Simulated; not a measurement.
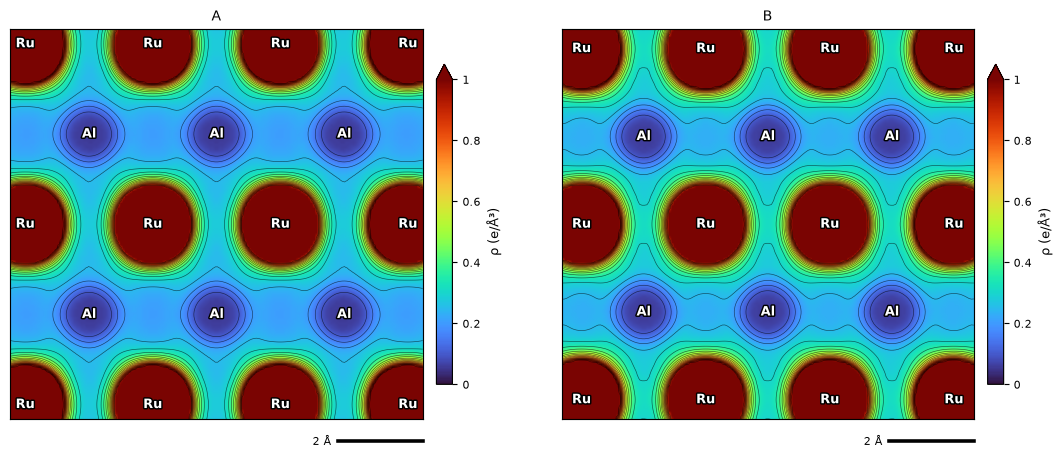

AlRu. The valence pseudo-density of two cells that differ in size, on the (011̄) plane of each (indices in the axes of the calculation cell), at one length scale and on one colour scale; one has 12.6 and the other 13.7 Å³ an atom.

The calculation used Kohn-Sham DFT of a periodic cell, r2SCAN, built-in PAW.

In a PAW calculation such maps are meaningful between the atoms, not at the nuclei.

Which panel shows the smaller cell, and what does the compression change?

Panel B is the smaller cell, by 8 % in volume. From the larger cell to the smaller, the shortest Al–Ru contact goes from 2.61 to 2.54 Å, and the density at its midpoint from 0.34 to 0.39 e/Å³; the pressure goes from −6 to 13 GPa.

Two timed runs behind this (r2SCAN single point; inputs of 2 atoms) took 1.6 s of wall time each, on 2 threads of Intel Xeon at 2.7 GHz. The hosts were shared with other jobs. The program was a development build.
